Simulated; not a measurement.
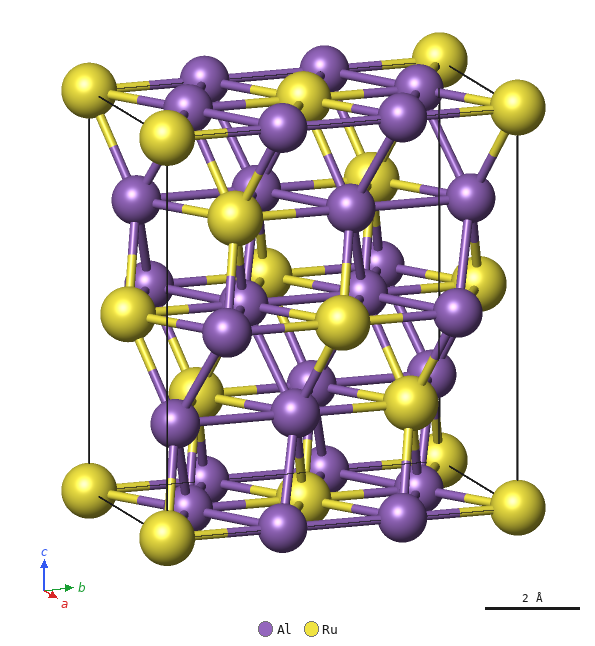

The image is a ball-and-stick drawing of a crystal, viewed slightly off an axis. The conventional unit cell is drawn as a box.

Al₂Ru, space group Fddd (No. 70), a = 4.738 Å, b = 8.053 Å, c = 8.835 Å, α = 90.00°, β = 90.00°, γ = 90.00°. Origin of the cell: a structure listed in the Materials Project. Earlier steps of the study may have refined or changed the cell and positions. It was run through an electronic-structure code as a DFT input.

This one geometry was computed with an electronic-structure code (DFT, plane waves, PAW) at four levels of theory: r2SCAN, PBE, LDA and PBE with spin-orbit coupling.

### Which level gives the highest pressure at this volume, and what does that say about its equilibrium volume?

Highest: PBE (0.0 GPa) and PBE with spin-orbit coupling (0.0 GPa), which points to the largest equilibrium volume. Lowest, with the smallest volume: LDA (-8.2 GPa). Levels within 0.5 GPa of each other can't be told apart.

### How does the band gap change with the level of theory?

LDA: a gap of 0.06 eV, indirect; PBE with spin-orbit coupling: a gap of 0.08 eV, indirect; PBE: a gap of 0.08 eV, indirect; r2SCAN: a gap of 0.16 eV, indirect.

### Collect the results in a table.

| level | cutoff (eV) | k-mesh of the run's cell | gap (eV) | pressure (GPa) |
| --- | --- | --- | --- | --- |
| r2SCAN | 500 | 10×10×10 | 0.16 | -3.8 |
| PBE | 420 | 10×10×10 | 0.08 | 0.0 |
| LDA | 420 | 10×10×10 | 0.06 | -8.2 |
| PBE with spin-orbit coupling | 420 | 10×10×10 | 0.08 | 0.0 |

Gaps are taken on the k-mesh, the band path or extra points of each run.

Wall times with 6 atoms in the input: LDA single point, 3.4 min; r2SCAN single point, 4.3 min; PBE single point with spin-orbit coupling, 4.7 min; PBE single point, 5.8 min. They ran on one thread of AMD EPYC 7571 or Intel Xeon at 2.7 GHz. Launch command: `dft run input.yaml --threads 1 --pin off --max-ram 2560MiB --backend cpu --events-out ev --progress --plain --runs-dir out`. This isn't a like-for-like benchmark. The hosts were shared, so the times are rough. The program was a development build.
